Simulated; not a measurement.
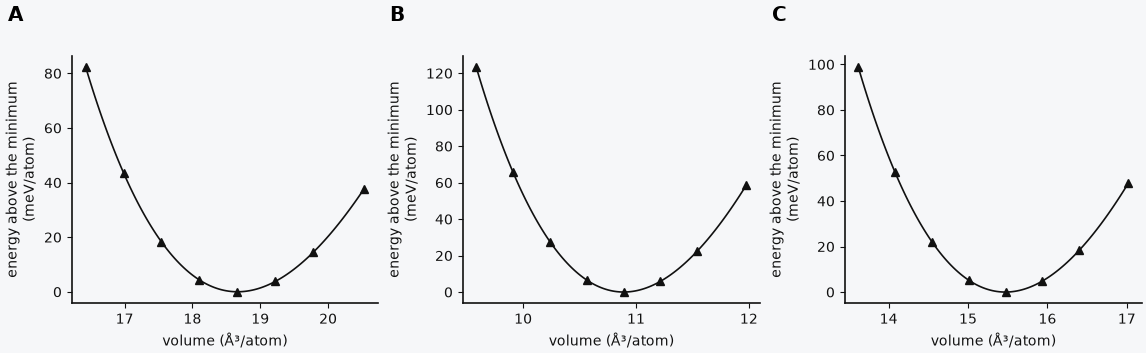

Each panel shows the energy above the minimum against volume for one of these solids: AlGaN₂, P-4m2 (No. 115); Ge, I4_1/amd (No. 141); TiAl₃, Pm-3m (No. 221).

How it was computed, with an electronic-structure code: third-order Birch-Murnaghan fit to density functional energies at scaled volumes of the given relaxed cell, shape and atoms relaxed at each volume (as far as symmetry leaves them free); energies count from the fitted minimum; plane waves with PAW datasets, Γ-centred k mesh. Level: r2SCAN, no spin polarisation.

Match the panels to the solids.

Answer. A is Ge (energy above the minimum from −0.1 meV/atom to 82.4 meV/atom, V0 18.67 Å³/atom, B0 77.4 GPa); B is AlGaN₂ (energy above the minimum from 0.0 meV/atom to 123.5 meV/atom, V0 10.89 Å³/atom, B0 203 GPa); C is TiAl₃ (energy above the minimum from 0.0 meV/atom to 98.9 meV/atom, V0 15.47 Å³/atom, B0 116 GPa).

Timing: 24 of the runs behind this (inputs of 2 to 4 atoms) took 3.5 s to 2.1 min of wall time each (median 18 s), on 1 to 2 threads of various Arm Neoverse and Intel Xeon processors. The hosts were shared with other jobs. The program was a development build.
